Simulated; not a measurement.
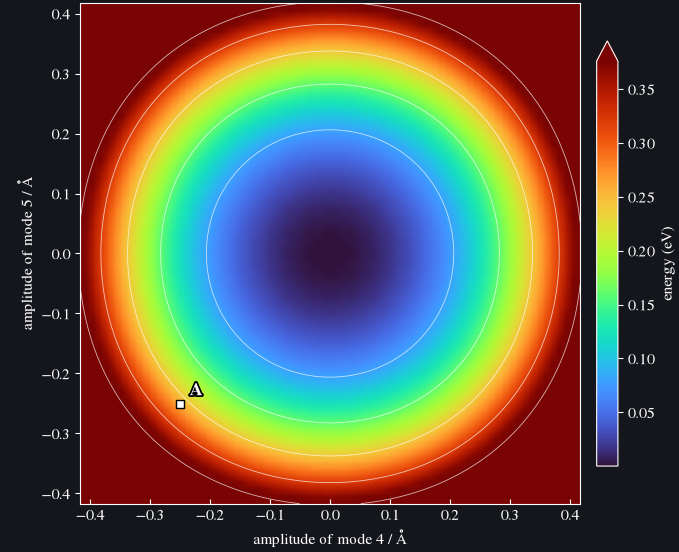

MgSe (Fm-3m, No. 225; 4 atoms in the cell). The energy is mapped over two normal modes frozen in (zone-centre modes of the 4-atom cell of this scan, which folds in the wave vector (0, 1/2, 1/2) of the primitive cell). Coordinates scanned: (1) amplitude of mode 4 (75 cm⁻¹), largest displacement; (2) amplitude of mode 5 (75 cm⁻¹), largest displacement. Nothing is relaxed (the cell and all other modes fixed). Grid: 11 × 11 points; 21 points were computed and 100 follow by symmetry. Points are written as (first, second). All energies are given in eV per cell relative to the lowest grid point. Method: DFT PBEsol, scalar-relativistic, plane waves, PAW. Settings: cutoff 520 eV, k-mesh 8×8×6 in the order of the run's cell vectors, gaussian smearing 0.05 eV, no spin polarisation.

In the figure: a smooth colour map with a few white contour lines, one colour for all values above the top of the scale, the point A. Between grid points the surface is interpolated.

> Which way does the force act at A, and how strong is it?

A, at (−0.250 Å, −0.250 Å), is not a stationary point. The computed force is 1.2 eV for each Å towards larger values of the first coordinate and 1.2 eV for each Å towards larger values of the second coordinate.

Cost: the run behind this (4 atoms in its input) needed 5.6 min (wall time) on one thread of Arm Neoverse V2. Launch command: `dft run input.yaml --threads 1 --pin off --max-ram 2048MiB --backend cpu --events-out ev --progress --plain --runs-dir out`. The host was shared, and the program was a development build.
